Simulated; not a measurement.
BaLa₂In₂O₇

Input file:

```
crystal:
  lattice:
    - [5.9279670546, 0.0, 0.0]
    - [0.0, 5.9279670546, 0.0]
    - [0.0, 0.0, 20.5938056236]
  atoms:
    - { symbol: Ba, position: [0.2574611664, 0.2574611664, 0.0] }
    - { symbol: Ba, position: [0.2425388336, 0.7574611664, 0.5] }
    - { symbol: Ba, position: [0.7425388336, 0.7425388336, 0.0] }
    - { symbol: Ba, position: [0.7574611664, 0.2425388336, 0.5] }
    - { symbol: La, position: [0.2762644491, 0.2762644491, 0.1847027323] }
    - { symbol: La, position: [0.2237355509, 0.7762644491, 0.6847027323] }
    - { symbol: La, position: [0.7237355509, 0.7237355509, 0.1847027323] }
    - { symbol: La, position: [0.7762644491, 0.2237355509, 0.6847027323] }
    - { symbol: La, position: [0.7762644491, 0.2237355509, 0.3152972677] }
    - { symbol: La, position: [0.7237355509, 0.7237355509, 0.8152972677] }
    - { symbol: La, position: [0.2237355509, 0.7762644491, 0.3152972677] }
    - { symbol: La, position: [0.2762644491, 0.2762644491, 0.8152972677] }
    - { symbol: In, position: [0.2587208552, 0.2587208552, 0.3984291865] }
    - { symbol: In, position: [0.2412791448, 0.7587208552, 0.8984291865] }
    - { symbol: In, position: [0.7412791448, 0.7412791448, 0.3984291865] }
    - { symbol: In, position: [0.7587208552, 0.2412791448, 0.8984291865] }
    - { symbol: In, position: [0.7587208552, 0.2412791448, 0.1015708135] }
    - { symbol: In, position: [0.7412791448, 0.7412791448, 0.6015708135] }
    - { symbol: In, position: [0.2412791448, 0.7587208552, 0.1015708135] }
    - { symbol: In, position: [0.2587208552, 0.2587208552, 0.6015708135] }
    - { symbol: O, position: [0.0, 0.0, 0.1351210696] }
    - { symbol: O, position: [0.5, 0.5, 0.6351210696] }
    - { symbol: O, position: [0.5, 0.5, 0.3648789304] }
    - { symbol: O, position: [0.0, 0.0, 0.8648789304] }
    - { symbol: O, position: [0.1833774976, 0.1833774976, 0.289817746] }
    - { symbol: O, position: [0.3166225024, 0.6833774976, 0.789817746] }
    - { symbol: O, position: [0.8166225024, 0.8166225024, 0.289817746] }
    - { symbol: O, position: [0.6833774976, 0.3166225024, 0.789817746] }
    - { symbol: O, position: [0.6833774976, 0.3166225024, 0.210182254] }
    - { symbol: O, position: [0.8166225024, 0.8166225024, 0.710182254] }
    - { symbol: O, position: [0.3166225024, 0.6833774976, 0.210182254] }
    - { symbol: O, position: [0.1833774976, 0.1833774976, 0.710182254] }
    - { symbol: O, position: [0.0, 0.0, 0.4096922165] }
    - { symbol: O, position: [0.5, 0.5, 0.9096922165] }
    - { symbol: O, position: [0.5, 0.5, 0.0903077835] }
    - { symbol: O, position: [0.0, 0.0, 0.5903077835] }
    - { symbol: O, position: [0.0, 0.5, 0.1140227886] }
    - { symbol: O, position: [0.0, 0.5, 0.6140227886] }
    - { symbol: O, position: [0.5, 0.0, 0.3859772114] }
    - { symbol: O, position: [0.5, 0.0, 0.8859772114] }
    - { symbol: O, position: [0.0, 0.5, 0.8859772114] }
    - { symbol: O, position: [0.0, 0.5, 0.3859772114] }
    - { symbol: O, position: [0.5, 0.0, 0.6140227886] }
    - { symbol: O, position: [0.5, 0.0, 0.1140227886] }
    - { symbol: O, position: [0.8033752152, 0.1966247848, 0.0] }
    - { symbol: O, position: [0.3033752152, 0.3033752152, 0.5] }
    - { symbol: O, position: [0.1966247848, 0.8033752152, 0.0] }
    - { symbol: O, position: [0.6966247848, 0.6966247848, 0.5] }
basis:
  ecutwfc: 420
kpoints:
  mp_grid: { grid: [4, 4, 2] }
hamiltonian:
  xc: pbesol
scf:
  occupations: { method: gaussian, width: 0.02 }
output:
  forces: true
  stress: true
  eigenvalues: true
  write_density: true
  write_potential: true
  elf: true
  volumetric_format: npy
relax:
  adjacent_minimum: "off"
  f_tol: 0.005
  max_steps: 80
  cell: { stress_tol: 0.05 }
```

Run with:

```sh
dft run input.yaml --threads 8 --pin off --max-ram 22528MiB --backend cpu --events-out ev --progress --plain --runs-dir out
```

Below, planes, directions and counts refer to the conventional cell (a = 5.92 Å, b = 5.92 Å, c = 20.62 Å, α = 90.00°, β = 90.00°, γ = 90.00°).

The fields are those of the run's last geometry, not of the input's.

Space group P4₂/mnm.

These are results of DFT PBEsol, scalar-relativistic, plane waves, PAW, not measurements.

Core electrons are frozen (PAW), and the valence fields are smoothed inside the atomic spheres.

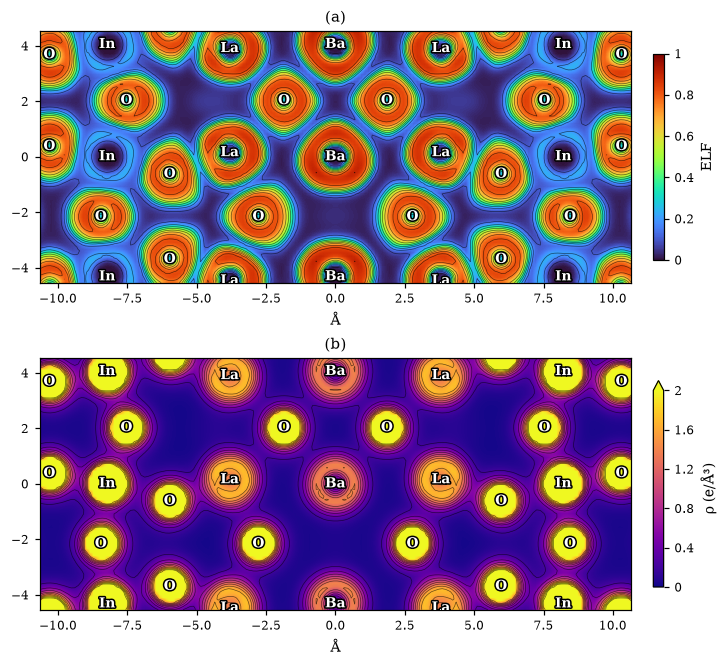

Figure 1. (a) ELF; (b) valence pseudo-density on the (11̄0) plane of the conventional cell.

> Interpret the plot.

- The plane passes through Ba, La, In and O nuclei.
- In–O (2.14 Å): ρ is about 0.55 e/Å³ halfway; the ELF peaks at about 0.80 in the valence shell of O, 0.6 Å from its nucleus, and is about 0.15 at the midpoint (no localised pair shows between them).
- La–O (2.30 Å): ρ is about 0.58 e/Å³ halfway; the ELF is about 0.30 at the midpoint: a largely ionic contact.
- Ba–O (2.75 Å): ρ at the midpoint is about 0.23 e/Å³; the ELF is about 0.15 at the midpoint; an ionic contact with no shared pair.
- In–O (2.18 Å): ρ at the midpoint is about 0.5 e/Å³; the ELF peaks at about 0.80 in the valence shell of O, 0.6 Å from its nucleus, and is about 0.15 at the midpoint: no localised pair shows between them.
- In–O (2.33 Å): the density is about 0.37 e/Å³ at the midpoint; the ELF peaks at about 0.80 in the valence shell of O, 0.6 Å from its nucleus, and drops to about 0.15 between the two atoms (no shared electron pair shows on this line).
- Between the atoms the lowest density in this plane is 0.03 e/Å³.
- The features right at Ba and La lie inside the PAW spheres, where the map follows smoothed inner orbitals and isn't to be read closely.

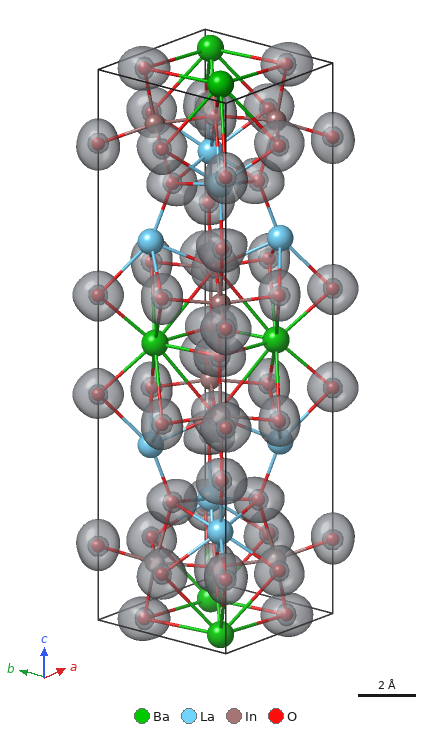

Figure 2. Isosurface of the ELF at 0.7 (grey), seen at an oblique angle. Only the valence region is drawn (cores and ρ < 0.01 e/Å³ removed). Sticks mark near contacts.

> Describe the localisation domains.

The surface consists of 28 regions wrapped around O (the valence shell of each), counted in one cell of 48 atoms. Any copies at cell faces, edges or corners count once. Along the contacts the grid gives the following. In–O (2.11 Å): the ELF peaks at about 0.80 in the valence shell of O, 0.6 Å from its nucleus, and is about 0.15 at the midpoint: no localised pair shows between them.

> Metal or insulator at this level of theory?

It is gapped, with a Kohn–Sham gap of 2.6 eV on the k-point mesh (the band edges may lie off the mesh, which would make the gap smaller).

The PBEsol cell relaxation behind this (48 atoms in its input) took 6.8 min of wall time on 8 threads of Intel Xeon at 2.5 GHz (Skylake/Cascade Lake), with a peak memory of 7.6 GiB. The host was shared with other jobs. The program was a development build.
